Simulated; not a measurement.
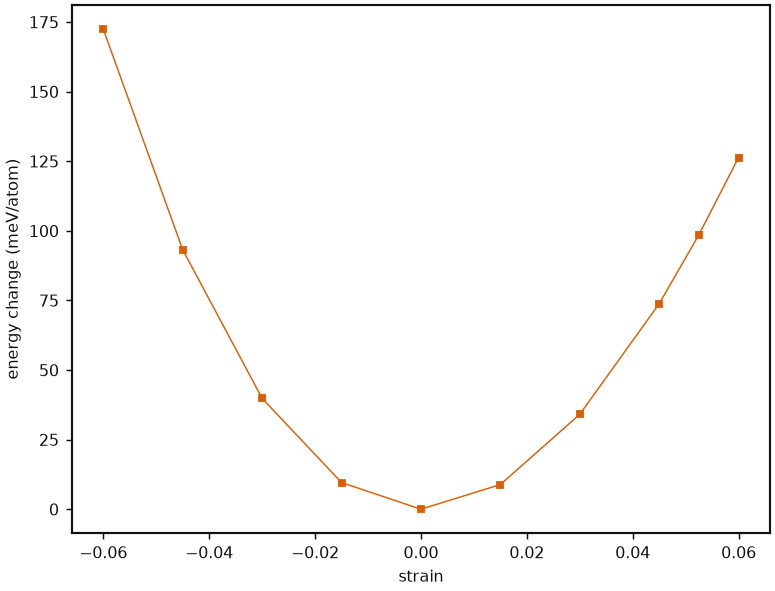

Plotted: energy change against strain.

Computed with an electronic-structure code: homogeneous strain of a crystal along one Voigt pattern with engineering shear, fractional coordinates fixed, by plane-wave density functional theory with PAW datasets, free energies less that of the undisturbed cell, pressure positive in compression; scalar-relativistic. Level: r2SCAN, no spin polarisation.

Q: For which of these solids was it computed?
A. Rh, P6_3/mmc (No. 194), 14.3 Å³/atom, strain pattern [1, 0, 0, 0, 0, 0]
B. BN, P6_3mc (No. 186), 5.9 Å³/atom, strain pattern [1, 1, 0, 0, 0, 0]
C. Pt, Fm-3m (No. 225), 15.3 Å³/atom, strain pattern [0, 0, 0, 0, 0, 1]

A: B, BN: energy change from 0 meV/atom to 172 meV/atom. The others give: Pt, energy change from 0.00 meV/atom to 35.90 meV/atom; Rh, energy change from −8 meV/atom to 199 meV/atom.

For Rh, limits of the calculation: reference crystal is not relaxed.

Time and hardware: 24 of the runs behind this (r2SCAN single point) took 4.2 to 70 s of wall time each (median 28 s), on one thread of Arm Neoverse V2 or Intel Xeon Platinum 8259CL (Skylake/Cascade Lake). The hosts were shared with other jobs. The program was a development build.
